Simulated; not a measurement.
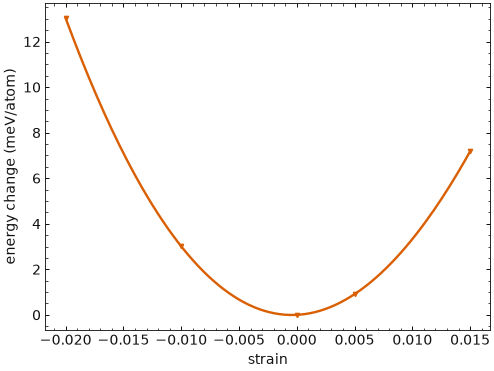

The picture above shows the energy change against strain for TiSi₂, space group Fddd (No. 70).

Starting cell:
```
CELL_PARAMETERS angstrom
0.00000 4.09106 4.24805
2.38088 0.00000 4.24805
2.38088 4.09106 0.00000
ATOMIC_POSITIONS crystal
Ti 0.75000 0.75000 0.75000
Ti 0.50000 0.50000 0.50000
Si 0.08617 0.41383 0.08617
Si 0.41383 0.08617 0.41383
Si 0.16383 0.83617 0.16383
Si 0.83617 0.16383 0.83617
```

Method: homogeneous strain of a crystal along one Voigt pattern with engineering shear, fractional coordinates fixed, by plane-wave density functional theory with PAW datasets, free energies less that of the undisturbed cell, pressure positive in compression; scalar-relativistic. Level: PBEsol, no spin polarisation.

```tsv
setting	value
wave cutoff	420 eV
k mesh	14×14×14
occupations	Gaussian
smearing width	0.15 eV
k shift	(0, 0, 0) (mesh steps)
start	relaxed
strain pattern	(1, 1, 0, 0, 0, 0) (xx yy zz yz xz xy with engineering shear)
```

From this curve and the settings, what does the calculation give for the tensile stress summed over the strain pattern and pressure at the same points?

The tensile stress summed over the strain pattern rises from −16.3 GPa at strain −0.020 to 10.4 GPa at 0.015, and changes sign near 0.000. The pressure falls from 6.3 GPa at strain −0.020 to −3.9 GPa at 0.015, and changes sign near 0.000.

```tsv
strain	tensile stress summed over the strain pattern (GPa)	pressure (GPa)
-0.020	-16.3	6.3
-0.010	-7.5	3.0
0.000	0.3	0.0
0.005	3.9	-1.4
0.015	10.4	-3.9
```

Cost: 5 of the runs behind this (PBEsol single point; inputs of 6 atoms) took 17 to 66 s of wall time each (median 48 s), on 1 to 2 threads of Arm Neoverse V2 or Intel Xeon 6975P-C (Granite Rapids). Launch command of the longest: `dft run input.yaml --threads 1 --pin off --max-ram 2560MiB --backend cpu --events-out ev --progress --plain --runs-dir out`. The hosts were shared with other jobs. The program was a development build.
